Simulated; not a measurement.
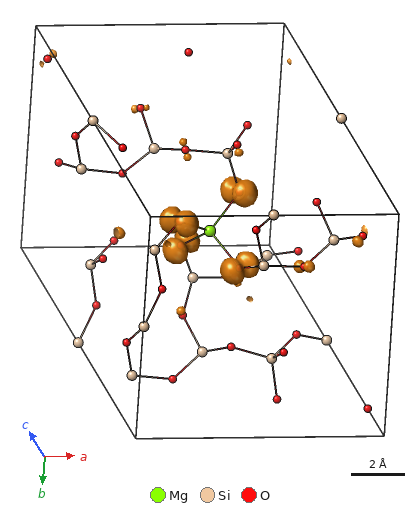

Figure 1: Mg on a silicon site in SiO2 (48-site supercell, relaxed). Density of the Kohn–Sham states between −0.25 and +0.25 eV from the Fermi level, scaled to one electron: orange surface at 0.04 1/Å³, in the supercell (defect at the centre) seen at an oblique angle.

Host space group P4_32_12; k mesh 2×2×2, Gaussian smearing of 0.05 eV; spin-polarised. The defect started at one place with small seeded moments; other sites and spin states weren't tried.

Level of theory: DFT PBE, scalar-relativistic, plane waves, PAW.

Core electrons are frozen (PAW), so the fields are smoothed inside the atomic spheres.

Describe this state.

Answer. The summed density of these states is localised: about 80 % of it stands above the even share that like atoms far from the site hold, and about 70 % lies on the five atoms within 2.0 Å of the site, out of 48. The largest shares are on four O atoms 1.9 Å from the site (70 % together).
Shares are sums over atomic cells sized by the Bader volumes.
Semilocal functionals tend to spread such a state over equivalent atoms; it may sit on fewer of them in truth.
Semilocal functionals spread out holes in oxides and halides, where they can trap themselves on one or two anions.
Projected on a minimal set of atomic orbitals, a measure other than the cells, its character is O 2p (over 95 %).
The window holds 3.8 one-electron states a cell.
The perfect supercell's gap on this k mesh is 5.7 eV (semilocal functionals narrow gaps, and a coarse mesh can miss the band edges).

Run times: 42 s (state densities), 7.2 s (perfect supercell) and 3.9 min (neutral defect), on 4 threads of Arm Neoverse V1, with other jobs on the host.
